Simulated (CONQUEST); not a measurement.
## Energy of InAs along an even scaling of the cell

System: InAs (P6₃mc, 8 atoms in the cell).
Method: Kohn-Sham DFT of a periodic cell, LDA, PseudoDojo NC LDA, no spin polarisation (CONQUEST 1.3).

The 7 runs differ only in the geometry, by an even scaling of the cell at fixed fractional positions. The structure derives from a Materials Project entry.

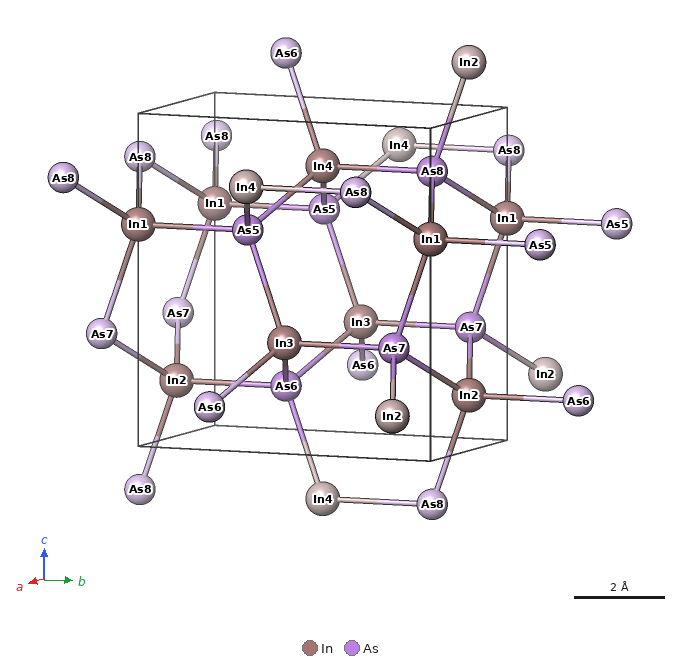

Figure 1. The structure of run 4 (ball-and-stick view of the cell of the calculation, seen at an oblique angle; neighbours outside the cell are drawn fainter; atoms are numbered from 1 in the order of the input).

**Input of run 4**
```
IO.Title InAs
IO.Coordinates coords.dat
IO.FractionalAtomicCoords T
IO.Iprint 2
IO.Iprint_init 1
General.NumberOfSpecies 2
General.PseudopotentialType hamann
AtomMove.TypeOfRun static
AtomMove.FullStress T
Grid.PointsAlongX 48
Grid.PointsAlongY 72
Grid.PointsAlongZ 72
DM.SolutionMethod diagon
Diag.MPMesh T
Diag.GammaCentred T
Diag.MPMeshX 6
Diag.MPMeshY 4
Diag.MPMeshZ 4
Diag.kT 0.00183747
minE.SCTolerance 1e-6
SC.MaxIters 100
IO.AtomChargeOutput T
%block ChemicalSpeciesLabel
1 114.820 In
2 74.920 As
%endblock
```

Command:
```bash
Conquest
```

Lattice vectors (Å) and fractional positions of run 4:
```
   4.311400    0.000000    0.000000
   0.000000    7.088786    0.000000
   0.000000    0.000000    7.467563
In  0.000000  0.000588  0.666667
In  0.500000  0.000588  0.166667
In  0.000000  0.500588  0.333333
In  0.500000  0.500588  0.833333
As  0.000000  0.374912  0.666667
As  0.500000  0.374912  0.166667
As  0.000000  0.874912  0.333333
As  0.500000  0.874912  0.833333
```

Run 6 has the same physical settings and fractional positions; its lattice vectors (Å) are:
```
   4.368135    0.000000    0.000000
   0.000000    7.182070    0.000000
   0.000000    0.000000    7.565832
```

**Results, with one run withheld**

| run | volume per atom (Å³) | free energy per atom, from the lowest run given (meV) | pressure (GPa) |
| --- | --- | --- | --- |
| 1 | 26.817 | 3.85 | 1.80 |
| 2 | 27.387 | 0.00 | 0.37 |
| 3 | 27.958 | 0.83 | −0.83 |
| 4 | 28.529 | 5.69 | −1.92 |
| 5 | 29.099 | 14.38 | −2.92 |
| 6 | 29.670 | ? | ? |
| 7 | 30.240 | 40.95 | −4.48 |

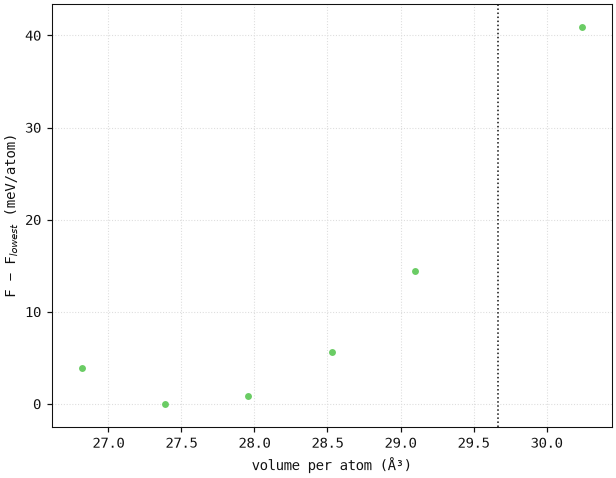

Figure 2. Free energy per atom of the runs given; the dotted line marks run 6.

Estimate the energy of run 6 from the others.

A cubic polynomial in V^(−2/3) (the Birch–Murnaghan form), fitted to the 6 runs given, misses them by at most 0.06 meV per atom. With x = V^(−2/3) − 0.10768 Å⁻², it reads F = 3.3034 − 3695.1 x + 9.6048e+05 x² + 3.5111e+06 x³ (meV per atom). At run 6 it gives 26.22 meV per atom, and the run itself gives 26.23. The slope of the fit gives a pressure −dF/dV of −3.75 GPa there, and the run prints −3.80 GPa. The two needn't agree exactly: the fit is approximate, and the printed stress carries an error of its own. The fit has its minimum at 27.566 Å³ per atom, where V d²F/dV² gives 60.8 GPa. Cell shape and fractional positions are held, so this is the stiffness under even scaling; the relaxed bulk modulus wasn't computed.

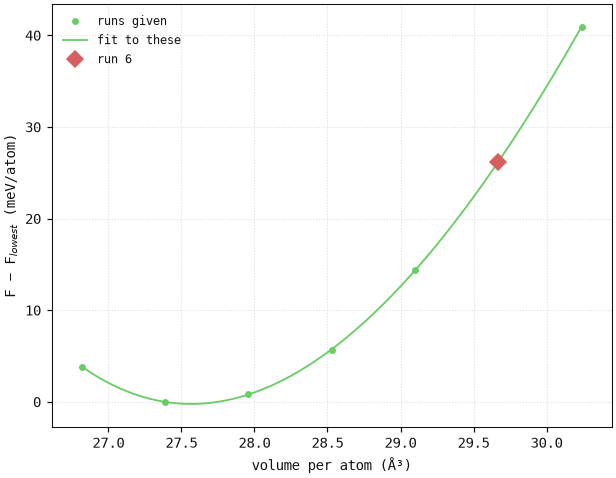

Figure 3. The fit and the withheld run.

**Some lines of the output (run 6)**
```
[...]
          DFT Total Energy                 :      -688.813955588759995 Ha
          Free Energy (E-TS)               :      -688.862304908603846 Ha
          DFT Total Energy                 :      -688.857912230377337 Ha
          Free Energy (E-TS)               :      -688.859798270023248 Ha
          DFT Total Energy                 :      -688.859278927445530 Ha
          Free Energy (E-TS)               :      -688.859466115637360 Ha
          DFT Total Energy                 :      -688.859365524194573 Ha
          Free Energy (E-TS)               :      -688.859459082336002 Ha
          DFT Total Energy                 :      -688.859368022505805 Ha
          Free Energy (E-TS)               :      -688.859458874440975 Ha
          DFT Total Energy                 :      -688.859367994260083 Ha
      | Free Energy as E-TS      =      -688.859458874440975 Ha
      |* DFT total energy        =      -688.859367994260083 Ha
    force: Average pressure:     -3.80326799 GPa
```

Notes: With a small basis of atomic orbitals these values can differ much from converged plane-wave results.

Cost: 7 timed runs behind this (LDA equation of state) took 1.7 to 2.5 min of wall time each (median 2.1 min), on one thread of AMD EPYC 7R13 (Zen 3). The hosts were shared, so the times are rough.
